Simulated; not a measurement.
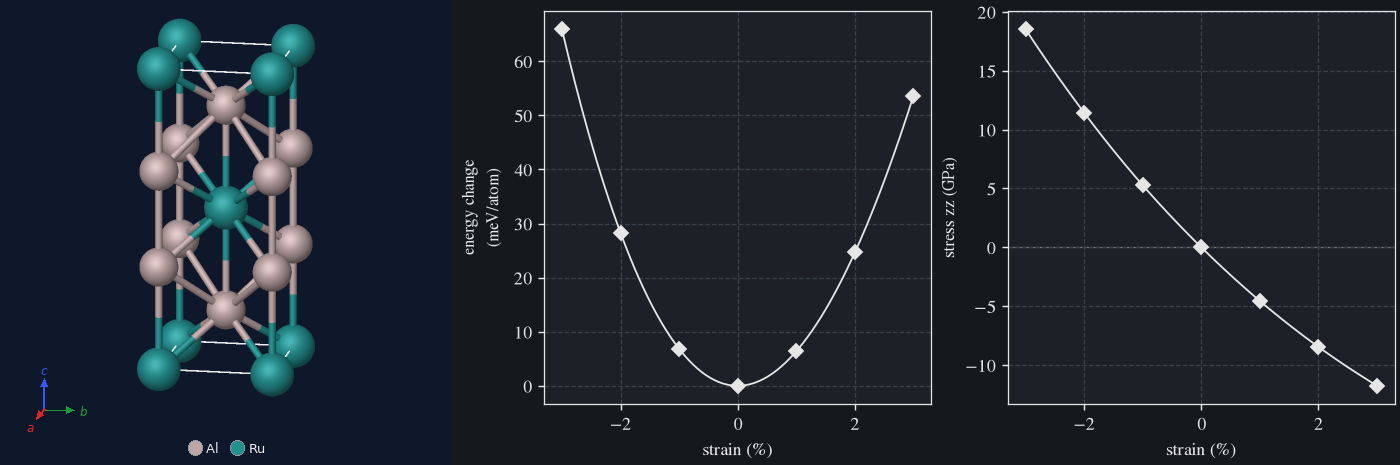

The figure shows the energy change and stress zz against strain for Al₂Ru, space group I4/mmm (No. 139). The cell is drawn beside the plot.

Cell as given: a = 3.150 Å, b = 3.150 Å, c = 8.474 Å, α = 90.00°, β = 90.00°, γ = 90.00°; 6 atoms.

Method: energy, stress and cell of a relaxed crystal along a series of strains, atoms and what the cell freedom names relaxed within the symmetry; stress is positive in compression; plane waves with PAW datasets, Γ-centred k mesh; energies extrapolated to zero smearing. Level: PBE, no spin polarisation.

wave cutoff 420 eV; k mesh 12×12×4; occupations Gaussian; smearing width 0.1 eV; strain kind isotropic; cell freedom cell held, all vectors scaled.

Is the starting structure at a minimum along this coordinate?

Yes: the energy rises on both sides of the starting structure, which is therefore a minimum along this path.

How does the stress zz vary with strain?

It falls from 18.52 GPa at strain −3 % to −11.76 GPa at 3 %, and changes sign near 0 %.

The computed values:

| strain (%) | energy change (meV/atom) | stress zz (GPa) |
| --- | --- | --- |
| −3 | 65.92 | 18.52 |
| −2 | 28.29 | 11.43 |
| −1 | 6.83 | 5.27 |
| 0 | 0.00 | 0.00 |
| 1 | 6.38 | −4.56 |
| 2 | 24.65 | −8.46 |
| 3 | 53.61 | −11.76 |

Wall time of the runs with 6 atoms in the input: PBE single point, 4.2 s on one thread of Intel Xeon 6975P-C (Granite Rapids); PBE relaxation (6 runs), 28 to 31 s each on one thread (processor not recorded). The times give a sense of scale, and aren't a controlled comparison. Some hosts were shared with other jobs. The program was a development build.
